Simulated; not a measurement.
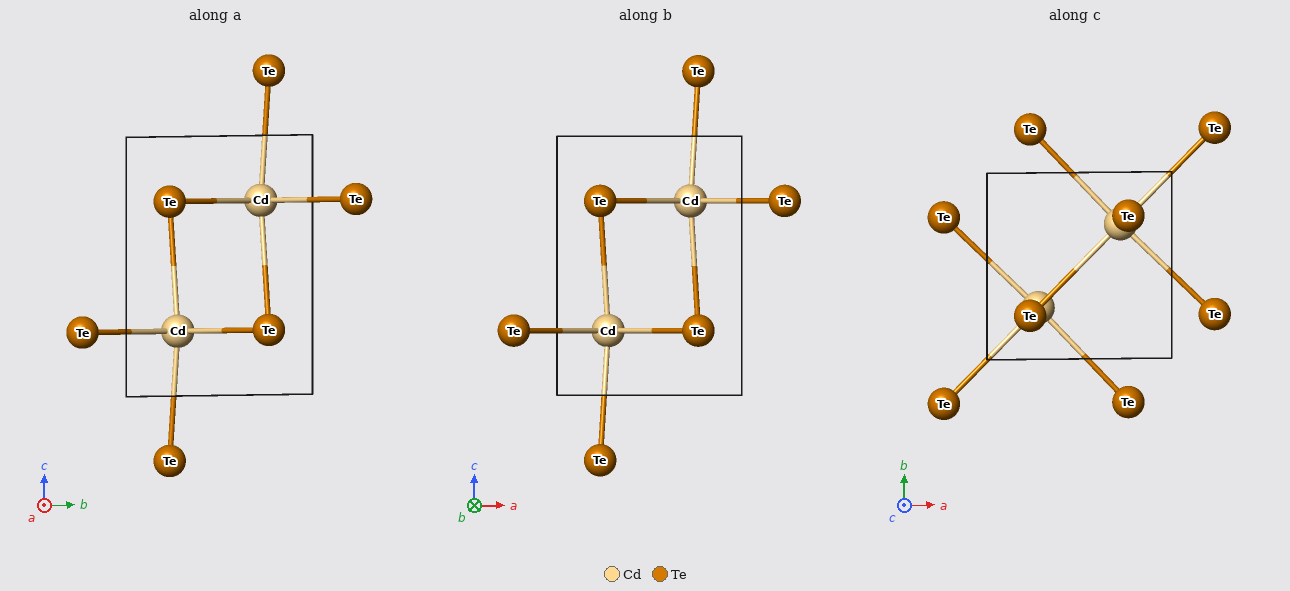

The image is a ball-and-stick drawing of a crystal, viewed along the a axis, along the b axis and along the c axis. The edges of the conventional unit cell are marked. A few atoms beyond the faces are included.

The box has a = 4.33 Å, b = 4.38 Å, c = 6.09 Å, α = 89.19°, β = 90.00°, γ = 89.45°.

The composition is CdTe.

Question: Give the space group.

Answer: P-1 (No. 2), with Cd on 2i and Te on 2i.

Question: What lies around Cd?

Answer: Six Te in an octahedral arrangement at about 3.0 to 3.2 Å.

Question: How do the bonded atoms link up through the crystal?

Answer: The bonds build a three-dimensional framework.

Its origin is a structure listed in the Materials Project. The cell was then strained or its atoms displaced on purpose. An electronic-structure calculation with the program was run on it.

The run behind this (4 atoms in its input) took 2.5 min of wall time on one thread of Intel Xeon Platinum 8488C (Sapphire Rapids), with a peak memory of 1.8 GiB. The host was shared with other jobs. The program was a development build.
